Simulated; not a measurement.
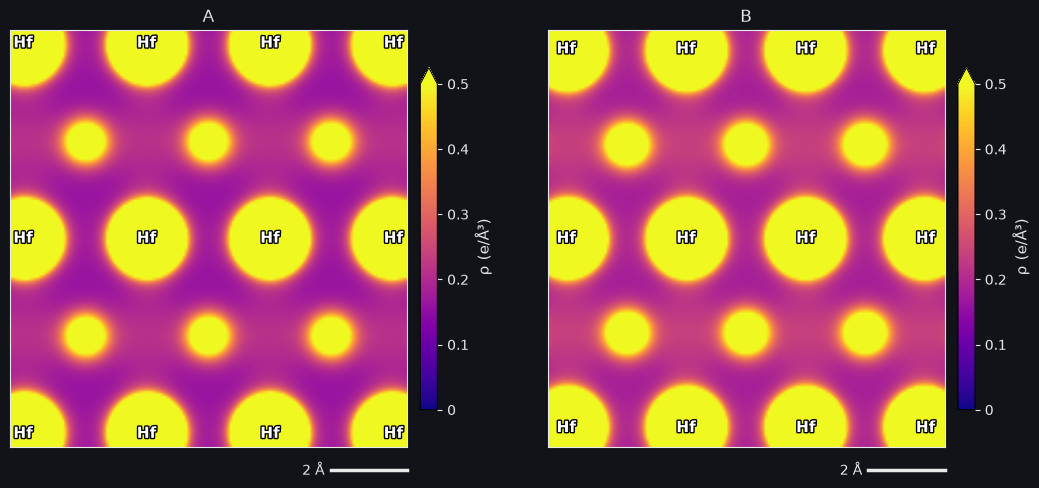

Hf. The valence charge density (pseudo) of two cells that differ in size, on the (100) plane of each (indices in the axes of the calculation cell), at one length scale and on one colour scale; one has 21.2 and the other 23.2 Å³ an atom.

Computed with an electronic-structure code, DFT PBE, scalar-relativistic, plane waves, PAW.

Core electrons are frozen (PAW), and the valence fields are smoothed inside the atomic spheres.

The larger cell:

```xyz
2
Lattice="3.2366 0.0000 0.0000 -1.6183 2.8029 0.0000 0.0000 0.0000 5.1179" Properties=species:S:1:pos:R:3 pbc="T T T"
Hf    0.0000    1.8686    1.2795
Hf    1.6183    0.9343    3.8384
```

The smaller cell: a = 3.139 Å, b = 3.139 Å, c = 4.964 Å, α = 90.00°, β = 90.00°, γ = 120.00°.

Which panel shows the smaller cell, and what does the compression change?

Answer. Panel B is the smaller cell, by 9 % in volume. From the larger cell to the smaller, one Hf–Hf contact goes from 3.24 to 3.14 Å, and the density at its midpoint from 0.18 to 0.2 e/Å³; the pressure goes from −3.0 to 7 GPa.

Of two timed runs behind this (PBE fixed-volume relaxation; inputs of 2 atoms), the shorter took 23 s of wall time and the longer 25 s, on one thread (processor not recorded). Launch command: `dft run input.yaml --threads 1 --pin off --max-ram 2560MiB --backend cpu --events-out ev --progress --plain --runs-dir out`. The program was a development build.
